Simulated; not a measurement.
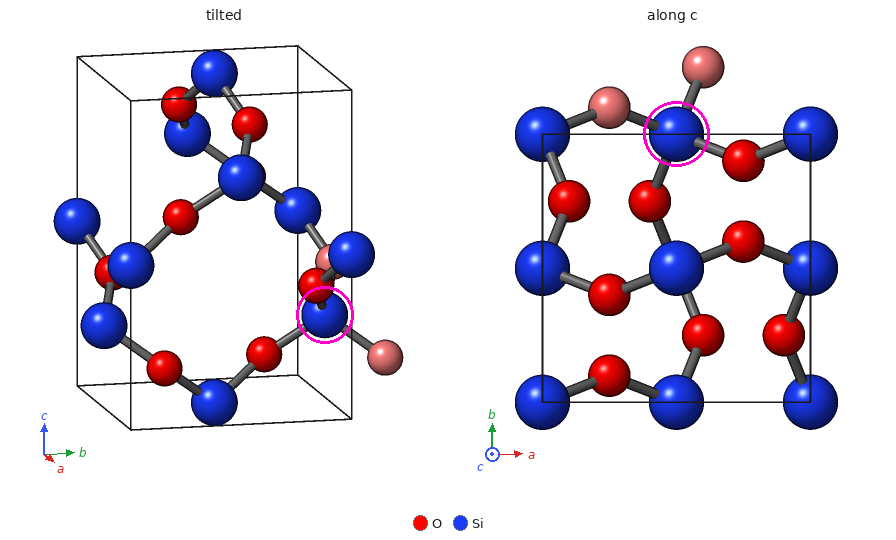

This ball-and-stick model is shown slightly off an axis and along the c axis. The drawn cell (a repeat of the simulation cell) is outlined; an atom on or near a face, edge or corner is repeated at each equivalent position. The neighbours of the ringed atom that lie outside the box are added in fainter colours.

Sticks mark O–Si up to 2.05 Å (cut-off distances).

Q: Work out the formula from the picture.

A: SiO$_{2}$. The cell holds 4 Si, 8 O, counting shared atoms by their share.

Q: Look at the ringed atom: what is it and what does it bond to?

A: It is a silicon atom, bonded to four O in a tetrahedral arrangement.

Q: What lies around O?

A: Two Si in a bent arrangement.

Q: Does the bonding give isolated units, chains, sheets or a framework?

A: The bonds build a three-dimensional framework.

It goes back to a structure as deposited in the Crystallography Open Database. The geometry was optimised with DFT LDA, scalar-relativistic, plane waves, PAW.

The LDA cell relaxation behind this (6 atoms in its input) took 4.5 min (wall time) on one thread of Intel Xeon Platinum 8259CL (Skylake/Cascade Lake), with a peak memory of 0.53 GiB. The host was shared, and the program was a development build.
